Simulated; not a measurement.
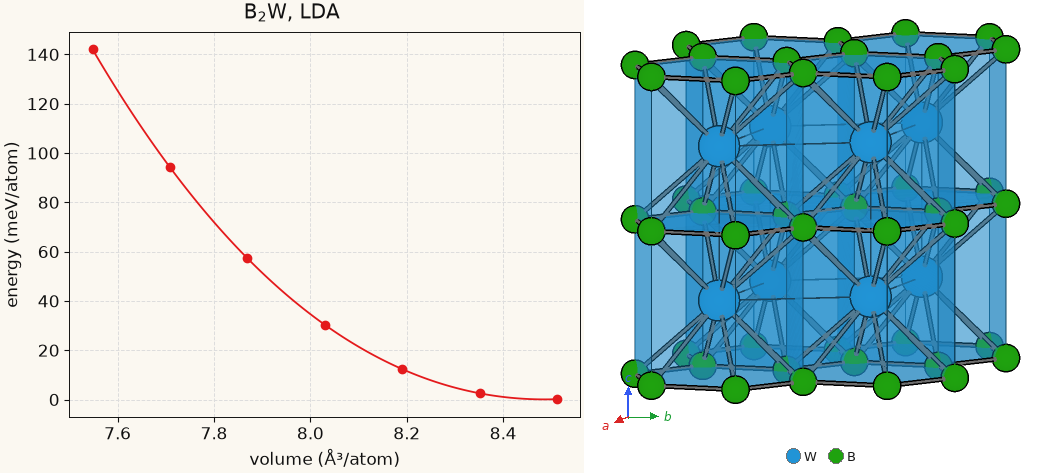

The figure shows the energy against volume for B₂W, space group P6/mmm (No. 191). The conventional cell is drawn beside the plot.

Cell as given: a = 3.020 Å, b = 3.020 Å, c = 3.050 Å, α = 90.00°, β = 90.00°, γ = 120.00°; 3 atoms.

Method: plane-wave DFT, no spin polarisation; energies at scaled volumes of the given cell, shape and fractions fixed, counted from the fit's minimum, third-order Birch-Murnaghan fit. Level: LDA.

- k mesh: 10×10×9
- occupations: Fermi–Dirac
- smearing width: 0.05 eV
- potentials: built-in PAW
- wave cutoff: 420 eV
- density cutoff: 1680 eV

This calculation gives: equilibrium volume 8.49 Å³/atom and bulk modulus 361 GPa.

Now W is replaced by Nb on all its sites, which gives NbB₂ in the same structure. The second calculation uses k mesh 10×10×8. How do these quantities change?

The equilibrium volume rises from 8.49 to 8.94 Å³/atom (+5.3 %) and the bulk modulus falls from 361 to 314 GPa (−13 %).

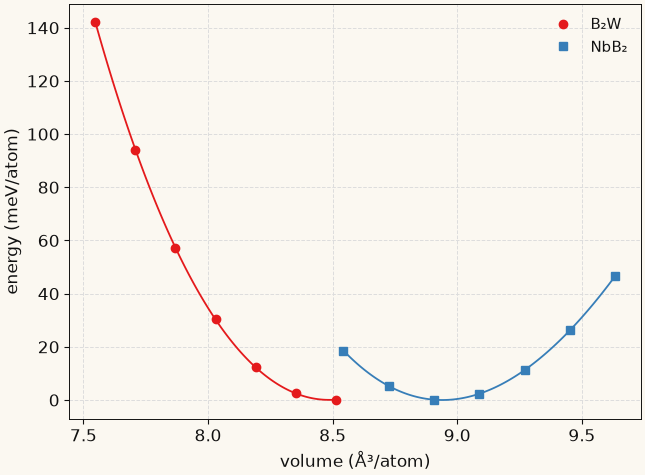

The two results together.

For B₂W, limits of the calculation: the fit and the printed pressures may not fully agree, or the minimum may lie near the end of the range; the atomic fractions, and in a volume scan the shape, are frozen while scaling, which makes layered, chain and framework solids too stiff.

For NbB₂, limits of the calculation: the atomic fractions, and in a volume scan the shape, are frozen while scaling, which makes layered, chain and framework solids too stiff.

V0 and the bulk modulus come from third-order Birch–Murnaghan fits.

Run times: of two timed runs behind this (LDA equation of state; inputs of 3 atoms), the shorter took 6 s of wall time and the longer 7.1 s, on 2 threads of Arm Neoverse V1 or Arm Neoverse V2. The hosts were shared with other jobs. The program was a development build.
